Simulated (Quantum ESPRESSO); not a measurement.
**Optical-spectrum calculation, with input and output: PbI$_{2}$**

The run: optical-spectrum calculation of PbI$_{2}$ (P-3m1, 3 atoms in the cell). Method and program: Kohn-Sham DFT of a periodic cell, vdW-DF2, SPMS 1.0 PBE, no spin polarisation (Quantum ESPRESSO 7.5).

The structure derives from an entry of the Crystallography Open Database.

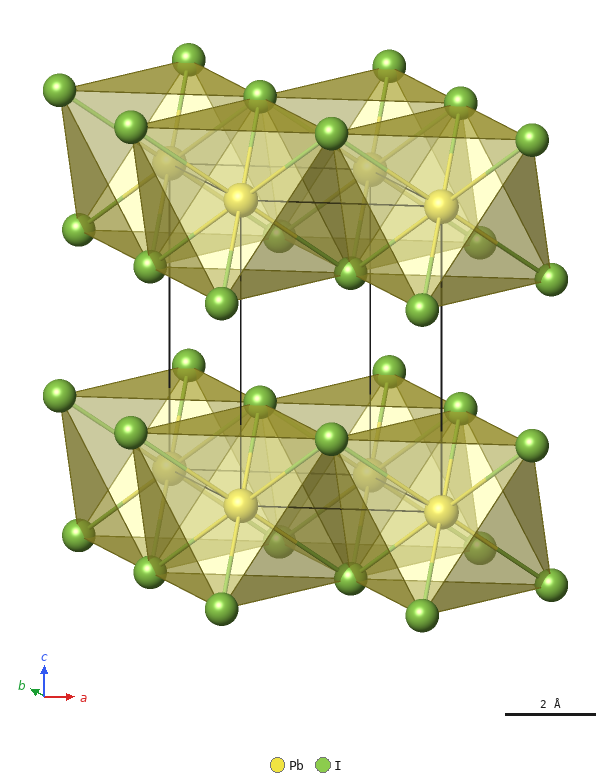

*The structure (polyhedral view of the cell of the calculation, seen slightly off an axis; polyhedra are completed across the faces of the cell).*

Input
```
&CONTROL
  calculation = 'scf'
  prefix = 'pwscf'
  outdir = './tmp'
  pseudo_dir = './pseudo'
  tprnfor = .true.
  tstress = .true.
  disk_io = 'low'
/
&SYSTEM
  space_group = 164
  A = 4.555
  C = 6.977
  nat = 2
  ntyp = 2
  ecutwfc = 63
  nbnd = 33
  input_dft = 'vdw-df2'
  occupations = 'smearing'
  smearing = 'mp'
  degauss = 0.01469973
  nosym = .true.
  noinv = .true.
/
&ELECTRONS
  conv_thr = 6d-10
  electron_maxstep = 120
  mixing_beta = 0.5
/
ATOMIC_SPECIES
Pb   207.2000 82_Pb_14_3.0_3.1_pbe_n_v1.0.upf
I    126.9045 53_I_7_2.3_2.5_pbe_n_v1.0.upf
ATOMIC_POSITIONS crystal_sg
Pb     0.0000000000    0.0000000000    0.0000000000
I      0.6666666667    0.3333333333    0.7350000000
K_POINTS automatic
6 6 3 0 0 0
```

File epsilon.in
```
&INPUTPP
  prefix = 'pwscf'
  outdir = './tmp'
  calculation = 'eps'
/
&ENERGY_GRID
  smeartype = 'gauss'
  intersmear = 0.3
  intrasmear = 0
  wmin = 0
  wmax = 25
  nw = 251
/
```

Machine: 1 thread of Arm Neoverse V1, 24 GiB of memory available, shared host.

Launched with:
```bash
OMP_NUM_THREADS=1 pw.x -in pw.in > pw.out
OMP_NUM_THREADS=1 epsilon.x -in epsilon.in > epsilon.out
```

What the program printed
```
This program is part of the open-source Quantum ESPRESSO suite
     for quantum simulation of materials; please cite
         "P. Giannozzi et al., J. Phys.:Condens. Matter 21 395502 (2009);
         "P. Giannozzi et al., J. Phys.:Condens. Matter 29 465901 (2017);
         "P. Giannozzi et al., J. Chem. Phys. 152 154105 (2020);
          URL
     in publications or presentations arising from this work. More details at

     IMPORTANT: XC functional enforced from input :
     Exchange-correlation= VDW-DF2
                           (   1   4  13   0   2   0   0)
     Any further DFT definition will be discarded
     Please, verify this is what you really want

     G-vector sticks info
     --------------------
     sticks:   dense  smooth     PW     G-vecs:    dense   smooth      PW
     Sum        1285    1285    379                57163    57163    9367

     Using Slab Decomposition

     bravais-lattice index     =            4
     lattice parameter (alat)  =       8.6077  a.u.
     unit-cell volume          =     846.0046 (a.u.)^3
     number of atoms/cell      =            3
     number of atomic types    =            2
     number of electrons       =        28.00
     number of Kohn-Sham states=           33
     kinetic-energy cutoff     =      63.0000  Ry
     charge density cutoff     =     252.0000  Ry
     scf convergence threshold =      6.0E-10
     mixing beta               =       0.5000
     number of iterations used =            8  plain     mixing
     Exchange-correlation= VDW-DF2
                           (   1   4  13   0   2   0   0)

     celldm(1)=   8.607702  celldm(2)=   0.000000  celldm(3)=   1.531723
     celldm(4)=   0.000000  celldm(5)=   0.000000  celldm(6)=   0.000000

     crystal axes: (cart. coord. in units of alat)
               a(1) = (   1.000000   0.000000   0.000000 )
               a(2) = (  -0.500000   0.866025   0.000000 )
               a(3) = (   0.000000   0.000000   1.531723 )

     reciprocal axes: (cart. coord. in units 2 pi/alat)
               b(1) = (  1.000000  0.577350 -0.000000 )
               b(2) = (  0.000000  1.154701  0.000000 )
               b(3) = (  0.000000 -0.000000  0.652859 )

     PseudoPot. # 1 for Pb read from file:
     82_Pb_14_3.0_3.1_pbe_n_v1.0.upf
     Pseudo is Norm-conserving + core correction, Zval = 14.0
     Generated using ONCVPSP code by D. R. Hamann
     Using radial grid of 1692 points,  6 beta functions with:
                l(1) =   0
                l(2) =   0
                l(3) =   1
                l(4) =   1
                l(5) =   2
                l(6) =   2

     PseudoPot. # 2 for I  read from file:
     53_I_7_2.3_2.5_pbe_n_v1.0.upf
     Pseudo is Norm-conserving + core correction, Zval =  7.0
     Generated using ONCVPSP code by D. R. Hamann
     Using radial grid of 1188 points,  6 beta functions with:
                l(1) =   0
                l(2) =   0
                l(3) =   1
                l(4) =   1
                l(5) =   2
                l(6) =   2

     atomic species   valence    mass     pseudopotential
     Pb               14.00   207.20000     Pb( 1.00)
     I                 7.00   126.90450     I ( 1.00)

     No symmetry found

   Cartesian axes

     site n.     atom                  positions (alat units)
         1        Pb     tau(   1) = (   0.0000000   0.0000000   0.0000000  )
         2        I      tau(   2) = (   0.0000000   0.5773503   0.4059067  )
         3        I      tau(   3) = (   0.5000000   0.2886751   1.1258167  )

     number of k points=   108  Methfessel-Paxton smearing, width (Ry)=  0.0147

     Number of k-points >= 100: set verbosity='high' to print them.

     Dense  grid:    57163 G-vectors     FFT dimensions: (  45,  45,  72)

     Initial potential from superposition of free atoms

     starting charge      27.9977, renormalised to      28.0000

     %%%%%%%%%%%%%%%%%%%%%%%%%%%%%%%%%%%%%%%%%%%%%%%%%%%%%%%%%%%%%%%%%%%%%%%%
     %                                                                      %
     % You are using vdW-DF, which was implemented by the Thonhauser group. %
     % Please cite the following two papers that made this development      %
     % possible and the two reviews that describe the various versions:     %
     %                                                                      %
     %   T. Thonhauser et al., PRL 115, 136402 (2015).                      %
     %   T. Thonhauser et al., PRB 76, 125112 (2007).                       %
     %   K. Berland et al., Rep. Prog. Phys. 78, 066501 (2015).             %
     %   D.C. Langreth et al., J. Phys.: Condens. Matter 21, 084203 (2009). %
     %                                                                      %
     % If you are calculating stress with vdW-DF, please also cite:         %
     %                                                                      %
     %   R. Sabatini et al., J. Phys.: Condens. Matter 24, 424209 (2012).   %
     %                                                                      %
     %%%%%%%%%%%%%%%%%%%%%%%%%%%%%%%%%%%%%%%%%%%%%%%%%%%%%%%%%%%%%%%%%%%%%%%%

     %%%%%%%%%%%%%%%%%%%%%%%%%%%%%%%%%%%%%%%%%%%%%%%%%%%%%%%%%%%%%%%%%%%%%%%%
     %                                                                      %
     %  vdW-DF NEWS:                                                        %
     %                                                                      %
     %  * vdW-DF3 is now available. DOI: 10.1021/acs.jctc.0c00471           %
     %    use with input_dft = 'vdW-DF3-opt1' or 'vdW-DF3-opt2'             %
     %                                                                      %
     %  * Unscreened and range-separated hybrid vdW-DF-cx functionals       %
     %    DOI: 10.1063/1.4986522 and 10.1088/1361-648X/ac2ad2               %
     %    use with input_dft = 'vdW-DF-cx0'    and 'vdW-DF-ahcx'            %
     %  * Unscreened and range-separated hybrid vdW-DF2-b86r functionals    %
     %    DOI: 10.1063/1.4986522 and DOI: 10.1103/PhysRevX.12.041003        %
     %    use with input_dft = 'vdW-DF2-br0' and 'vdW-DF2-ahbr'             %
     %                                                                      %
     %%%%%%%%%%%%%%%%%%%%%%%%%%%%%%%%%%%%%%%%%%%%%%%%%%%%%%%%%%%%%%%%%%%%%%%%

     Starting wfcs are   17 randomized atomic wfcs +   16 random wfcs

     Self-consistent Calculation

     iteration #  1     ecut=    63.00 Ry     beta= 0.50
     Davidson diagonalization with overlap
     ethr =  1.00E-02,  avg # of iterations =  7.9

     Threshold (ethr) on eigenvalues was too large:
     Diagonalizing with lowered threshold

     Davidson diagonalization with overlap
     ethr =  2.69E-04,  avg # of iterations =  4.0

     total energy              =    -178.72922462 Ry
     estimated scf accuracy    <       0.07541845 Ry

     iteration #  2     ecut=    63.00 Ry     beta= 0.50
     Davidson diagonalization with overlap
     ethr =  2.69E-04,  avg # of iterations =  2.4

     total energy              =    -178.74681972 Ry
     estimated scf accuracy    <       0.03005309 Ry

     iteration #  3     ecut=    63.00 Ry     beta= 0.50
     Davidson diagonalization with overlap
     ethr =  1.07E-04,  avg # of iterations =  2.1

     total energy              =    -178.75364580 Ry
     estimated scf accuracy    <       0.00140981 Ry

     iteration #  4     ecut=    63.00 Ry     beta= 0.50
     Davidson diagonalization with overlap
     ethr =  5.04E-06,  avg # of iterations =  7.1

     total energy              =    -178.75387982 Ry
     estimated scf accuracy    <       0.00012885 Ry

     iteration #  5     ecut=    63.00 Ry     beta= 0.50
     Davidson diagonalization with overlap
     ethr =  4.60E-07,  avg # of iterations =  2.0

     total energy              =    -178.75389160 Ry
     estimated scf accuracy    <       0.00000286 Ry

     iteration #  6     ecut=    63.00 Ry     beta= 0.50
     Davidson diagonalization with overlap
     ethr =  1.02E-08,  avg # of iterations =  2.0

     total energy              =    -178.75389265 Ry
     estimated scf accuracy    <       0.00000014 Ry

     iteration #  7     ecut=    63.00 Ry     beta= 0.50
     Davidson diagonalization with overlap
     ethr =  4.83E-10,  avg # of iterations =  2.3

     total energy              =    -178.75389273 Ry
     estimated scf accuracy    <       0.00000001 Ry

     iteration #  8     ecut=    63.00 Ry     beta= 0.50
     Davidson diagonalization with overlap
     ethr =  4.99E-11,  avg # of iterations =  2.0

     total energy              =    -178.75389273 Ry
     estimated scf accuracy    <          1.1E-09 Ry

     iteration #  9     ecut=    63.00 Ry     beta= 0.50
     Davidson diagonalization with overlap
     ethr =  3.83E-12,  avg # of iterations =  2.3

     End of self-consistent calculation

     Number of k-points >= 100: set verbosity='high' to print the bands.

     the Fermi energy is     5.1063 ev

!    total energy              =    -178.75389274 Ry
     estimated scf accuracy    <          2.1E-10 Ry
     smearing contrib. (-TS)   =       0.00000000 Ry
     internal energy E=F+TS    =    -178.75389274 Ry

     The total energy is F=E-TS. E is the sum of the following terms:
     one-electron contribution =     -60.84972896 Ry
     hartree contribution      =      42.54987111 Ry
     xc contribution           =     -48.39947467 Ry
     ewald contribution        =    -112.05456023 Ry

     convergence has been achieved in   9 iterations

     Forces acting on atoms (cartesian axes, Ry/au):

     atom    1 type  1   force =    -0.00000041   -0.00000154   -0.00000913
     atom    2 type  2   force =     0.00000019    0.00000078    0.02115778
     atom    3 type  2   force =     0.00000022    0.00000076   -0.02114865

     Total force =     0.029915     Total SCF correction =     0.000061

     Computing stress (Cartesian axis) and pressure

          total   stress  (Ry/bohr**3)                   (kbar)     P=       34.05
   0.00023353   0.00000000   0.00000000           34.35        0.00        0.00
   0.00000000   0.00023353   0.00000000            0.00       34.35        0.00
   0.00000000   0.00000000   0.00022739            0.00        0.00       33.45

=------------------------------------------------------------------------------=
   JOB DONE.
=------------------------------------------------------------------------------=
```

File epsilon.out
```
This program is part of the open-source Quantum ESPRESSO suite
     for quantum simulation of materials; please cite
         "P. Giannozzi et al., J. Phys.:Condens. Matter 21 395502 (2009);
         "P. Giannozzi et al., J. Phys.:Condens. Matter 29 465901 (2017);
         "P. Giannozzi et al., J. Chem. Phys. 152 154105 (2020);
          URL
     in publications or presentations arising from this work. More details at

     Reading input file...
     Broadcasting variables...
     Reading PW restart file...

     ./tmp/pwscf.save/

     IMPORTANT: XC functional enforced from input :
     Exchange-correlation= VDW-DF2
                           (   1   4  13   0   2   0   0)
     Any further DFT definition will be discarded
     Please, verify this is what you really want

     G-vector sticks info
     --------------------
     sticks:   dense  smooth     PW     G-vecs:    dense   smooth      PW
     Sum        1285    1285    379                57163    57163    9367

     Using Slab Decomposition

     %%%%%%%%%%%%%%%%%%%%%%%%%%%%%%%%%%%%%%%%%%%%%%%%%%%%%%%%%%%%%%%%%%%%%%%%
     %                                                                      %
     % You are using vdW-DF, which was implemented by the Thonhauser group. %
     % Please cite the following two papers that made this development      %
     % possible and the two reviews that describe the various versions:     %
     %                                                                      %
     %   T. Thonhauser et al., PRL 115, 136402 (2015).                      %
     %   T. Thonhauser et al., PRB 76, 125112 (2007).                       %
     %   K. Berland et al., Rep. Prog. Phys. 78, 066501 (2015).             %
     %   D.C. Langreth et al., J. Phys.: Condens. Matter 21, 084203 (2009). %
     %                                                                      %
     % If you are calculating stress with vdW-DF, please also cite:         %
     %                                                                      %
     %   R. Sabatini et al., J. Phys.: Condens. Matter 24, 424209 (2012).   %
     %                                                                      %
     %%%%%%%%%%%%%%%%%%%%%%%%%%%%%%%%%%%%%%%%%%%%%%%%%%%%%%%%%%%%%%%%%%%%%%%%

     %%%%%%%%%%%%%%%%%%%%%%%%%%%%%%%%%%%%%%%%%%%%%%%%%%%%%%%%%%%%%%%%%%%%%%%%
     %                                                                      %
     %  vdW-DF NEWS:                                                        %
     %                                                                      %
     %  * vdW-DF3 is now available. DOI: 10.1021/acs.jctc.0c00471           %
     %    use with input_dft = 'vdW-DF3-opt1' or 'vdW-DF3-opt2'             %
     %                                                                      %
     %  * Unscreened and range-separated hybrid vdW-DF-cx functionals       %
     %    DOI: 10.1063/1.4986522 and 10.1088/1361-648X/ac2ad2               %
     %    use with input_dft = 'vdW-DF-cx0'    and 'vdW-DF-ahcx'            %
     %  * Unscreened and range-separated hybrid vdW-DF2-b86r functionals    %
     %    DOI: 10.1063/1.4986522 and DOI: 10.1103/PhysRevX.12.041003        %
     %    use with input_dft = 'vdW-DF2-br0' and 'vdW-DF2-ahbr'             %
     %                                                                      %
     %%%%%%%%%%%%%%%%%%%%%%%%%%%%%%%%%%%%%%%%%%%%%%%%%%%%%%%%%%%%%%%%%%%%%%%%

     Fermi energy [eV] is:  5.10627
     The system is a metal (occupations are not fixed)...
     metallic system: redefining wmin =     0.001000

     Performing eps calculation...

     xx,yy,zz plasmon frequences [eV] are:    12.380736641   12.380715431   12.337856677

     Writing output on file...

=------------------------------------------------------------------------------=
   JOB DONE.
=------------------------------------------------------------------------------=
```

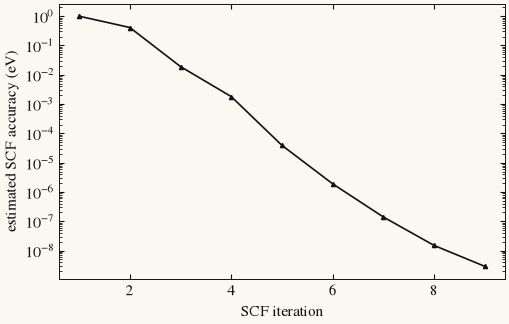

*Convergence of the self-consistent field: estimated SCF accuracy against the iteration.*

The field takes 9 iterations in all.

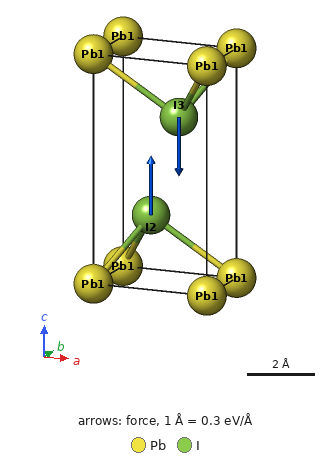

*Forces on the atoms as blue arrows (ball-and-stick view of the cell of the calculation, seen slightly off an axis; atoms are numbered from 1 in the order of the input).*

The largest act on I2, I3 (0.54 eV/Å). The geometry is not a stationary point of this energy.

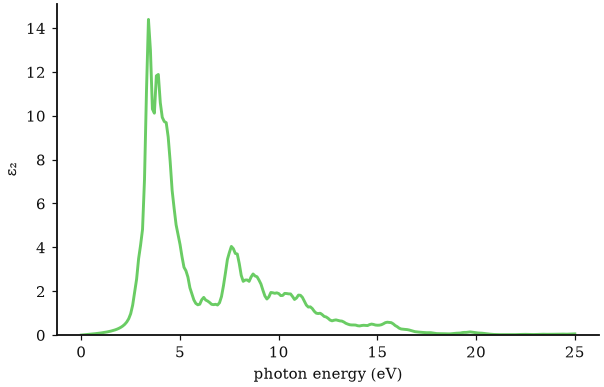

*Imaginary part of the dielectric function (first component that the program prints).*

The highest peak, 14.4, lies at 3.40 eV.

Key numbers

```tsv
quantity	value
outcome	converged
space group (tolerance 0.01 Å)	P-3m1 (164)
electrons treated	28
free energy	−2432.0706 eV
Fermi energy	5.106 eV
gap on the k-point mesh	2.29 eV
pressure	3.41 GPa
largest force (length of the vector)	0.544 eV/Å
wall time	9.4 min
peak memory	0.56 GiB
```

Remarks

The record of the run, not the program, notes: potentials made for another functional. Points of doubt noted for this run: potentials made for another functional. Spin–orbit coupling is left out, which matters for Pb.
